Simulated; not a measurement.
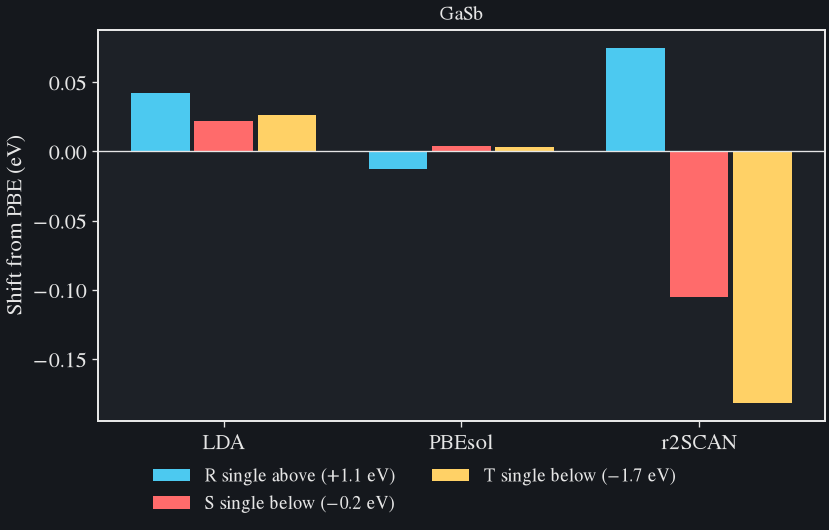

Levels near the Fermi level of GaSb, space group Immm, 2 atoms in the primitive cell (a = 4.24 Å, b = 4.24 Å, c = 4.24 Å, α = 136.91°, β = 101.69°, γ = 93.85°), a metal, by four methods on one cell, as shifts from PBE. Each level is counted from the Fermi level of its run and named by k point, degeneracy (spin aside) and side; the legend gives its PBE energy. In reduced coordinates of the cell that was run, R is (0, 0.5, 0), S is (0.5, 0, 0) and T is (0, 0, 0.5).

**Which method departs most from PBE, and how?**

r2SCAN: it moves R single above by +0.07 eV, S single below by −0.11 eV and T single below by −0.18 eV. At these levels the other methods stay within 0.04 eV of PBE.

| method | R single above (eV) | S single below (eV) | T single below (eV) |
| --- | --- | --- | --- |
| LDA | 1.15 | −0.20 | −1.69 |
| PBE | 1.10 | −0.22 | −1.72 |
| PBEsol | 1.09 | −0.21 | −1.71 |
| r2SCAN | 1.18 | −0.32 | −1.90 |

Settings. LDA: all-electron LAPW, 10×10×10 k mesh, Fermi-Dirac smearing of 0.05 eV. PBE: all-electron LAPW, 10×10×10 k mesh, Gaussian smearing of 0.05 eV. PBEsol: all-electron LAPW, 10×10×10 k mesh, Fermi-Dirac smearing of 0.05 eV. r2SCAN: all-electron LAPW, 10×10×10 k mesh, Fermi-Dirac smearing of 0.05 eV. No run carries moments or holds spin-orbit coupling.

Spin-orbit coupling is left out, which matters for Sb. The usual form of GaSb is zincblende. The Fermi levels are those of this mesh and smearing.

Wall time of the runs with 2 atoms in the input: LDA single point, 20 s; PBEsol single point, 21 s; r2SCAN single point, 25 s; PBE single point, 38 s. They ran on one thread of Intel Xeon Platinum 8559C (Emerald Rapids) or Intel Xeon at 2.7 GHz. Launch command: `dft run input.yaml --threads 1 --pin off --max-ram 3072MiB --backend cpu --events-out ev --progress --plain --runs-dir out`. Each time covers all that its run computed. The hosts were shared with other jobs. The program was a development build.
